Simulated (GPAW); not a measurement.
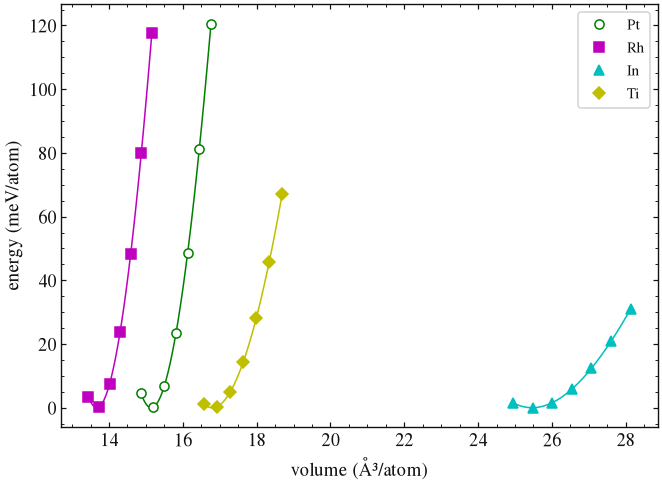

The picture above shows the energy against volume, with one curve for each element, for In, Pt, Rh and Ti (all in space group P6_3/mmc (No. 194)).

How it was computed, with GPAW 26.7.0: PAW DFT in plane waves, on a grid or in atomic orbitals, no spin polarisation; energies at scaled volumes of the given cell, shape and fractions fixed, counted from the fit's minimum, third-order Birch-Murnaghan fit. Level: PBEsol.

| setting | value |
| --- | --- |
| occupations | Fermi–Dirac |
| smearing width | 0.05 eV |
| potentials | PAW data sets made by gpaw setup for the functional |
| wave cutoff | 600 eV |

Settings that differ: Pt: k mesh 11×11×6; Rh: k mesh 11×11×6; In: k mesh 9×9×5; Ti: k mesh 10×10×6.

> Order the curves by fitted equilibrium volume, smallest first.

Rh 13.669, Pt 15.144, Ti 16.798, In 25.463 Å³/atom.

> Order the curves by fitted bulk modulus, smallest first.

In 45.5, Ti 117.9, Pt 277.4, Rh 287.4 GPa.

Keep in mind: spin-orbit coupling left out, heavy elements (Pt); the atomic fractions, and in a volume scan the shape, are frozen while scaling, which makes layered, chain and framework solids too stiff.

Time and hardware: 4 timed runs behind this (PBEsol equation of state; inputs of 2 atoms) took 2.5 to 3.9 min of wall time each, on one thread of Arm Neoverse V2. The hosts were shared, so the times are rough.
